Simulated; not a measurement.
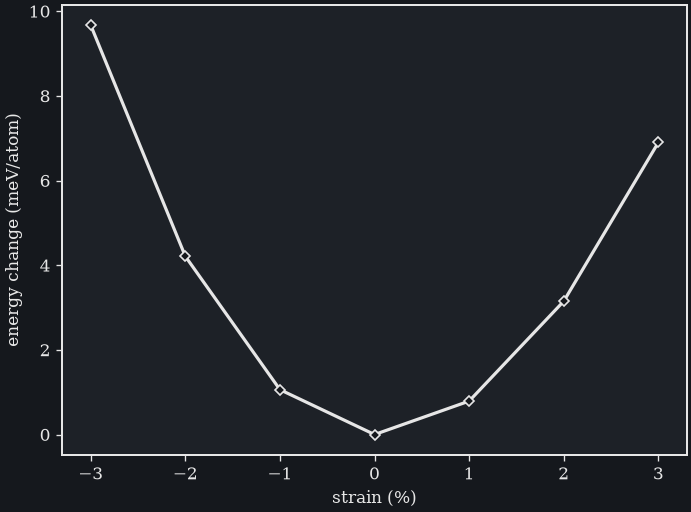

The figure shows the energy change against strain.

Computed with an electronic-structure code: energy, stress and cell of a relaxed crystal along a series of strains, atoms and what the cell freedom names relaxed within the symmetry; stress is positive in compression; plane waves with PAW datasets, Γ-centred k mesh; energies extrapolated to zero smearing. Level: r2SCAN, no spin polarisation.

Question: For which of these solids was it computed?
A. Ag, P6_3/mmc (No. 194), 17.3 Å³/atom, strain kind clamped c
B. Al₃Cu, P4/mmm (No. 123), 14.6 Å³/atom, strain kind biaxial ab
C. Ta, Im-3m (No. 229), 18.0 Å³/atom, strain kind biaxial ab

Answer: A, Ag: energy change from 0.00 meV/atom to 9.67 meV/atom. The others give: Al₃Cu, energy change from 0.00 meV/atom to 22.76 meV/atom; Ta, energy change from 0 meV/atom to 106 meV/atom.

For Ag, limits of the calculation: given cell holds a small stress on this mesh.

For Ta, limits of the calculation: given cell holds a small stress on this mesh.

Wall-clock times with 2 to 4 atoms in the input: r2SCAN single point (9 runs), 14 to 34 s each; r2SCAN cell relaxation (12 runs), 3.9 to 6 min each. They ran on one thread of various Intel Xeon processors. This isn't a like-for-like benchmark. The hosts were shared with other jobs. The program was a development build.
